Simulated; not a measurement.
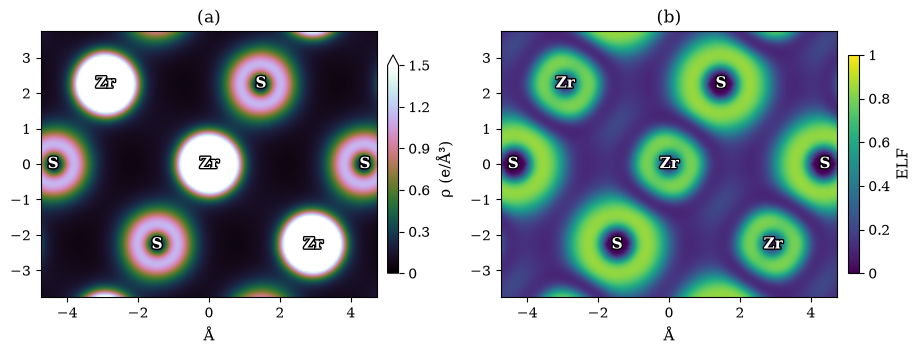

Figure. ZrS. (a) valence pseudo-density; (b) ELF on the (110) plane of the conventional cell.

Space group R-3m; computed pressure about −17 GPa in this cell; PAW files of the earlier set (soft_1).

Theory: DFT LDA, scalar-relativistic, plane waves, PAW.

In a PAW calculation such maps are meaningful between the atoms, not at the nuclei.

What does the map show?

Answer.
- The section cuts through Zr and S sites.
- Zr–S (2.70 Å): ρ is about 0.3 e/Å³ halfway; the ELF peaks at about 0.85 in the valence shell of S, 0.8 Å from its nucleus, and is about 0.25 at the midpoint; no shared electron pair shows on this line.
- Between the atoms the lowest density in this plane is 0.06 e/Å³.
- The features right at Zr lie inside the PAW spheres, where the map follows smoothed inner orbitals and isn't to be read closely.

The LDA single point behind this (2 atoms in its input) needed 25 s of wall time on one thread of Intel Xeon Platinum 8259CL (Skylake/Cascade Lake), with a peak memory of 0.53 GiB. The host was shared, so the time is rough. The program was a development build.
